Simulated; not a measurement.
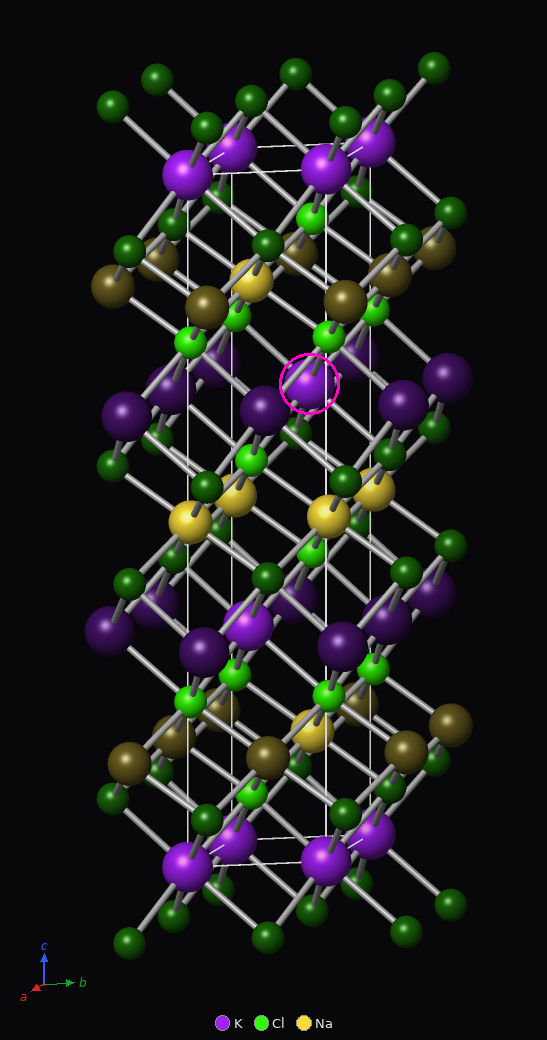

We look at a ball-and-stick model of the crystal slightly off an axis. The wireframe shows the drawn cell (a repeat of the simulation cell). Atoms of adjacent cells appear where they bond to atoms in the box, in fainter colours.

The lattice constants are a = 4.173 Å, b = 4.173 Å, c = 20.848 Å, α = 90.00°, β = 90.00°, γ = 120.00°.

Question: Formula?

Answer: KNaCl$_{2}$. The cell holds 3 K, 3 Na, 6 Cl, counting shared atoms by their share.

Question: Look at the ringed atom: what is it and what does it bond to?

Answer: It is a potassium atom, bonded to six Cl in a distorted octahedral arrangement at about 2.9 to 3.2 Å.

Question: What are the neighbours of Na?

Answer: Each Na has six Cl in an octahedral arrangement at about 2.9 Å.

Question: How far does the bonding extend?

Answer: The bonds build a three-dimensional framework.

The cell started as a structure listed in the Materials Project. The cell was then strained or its atoms displaced on purpose. A calculation with the program used it as input.

The PBEsol single point behind this (4 atoms in its input) took 5 s on one thread (processor not recorded). The program was a development build.
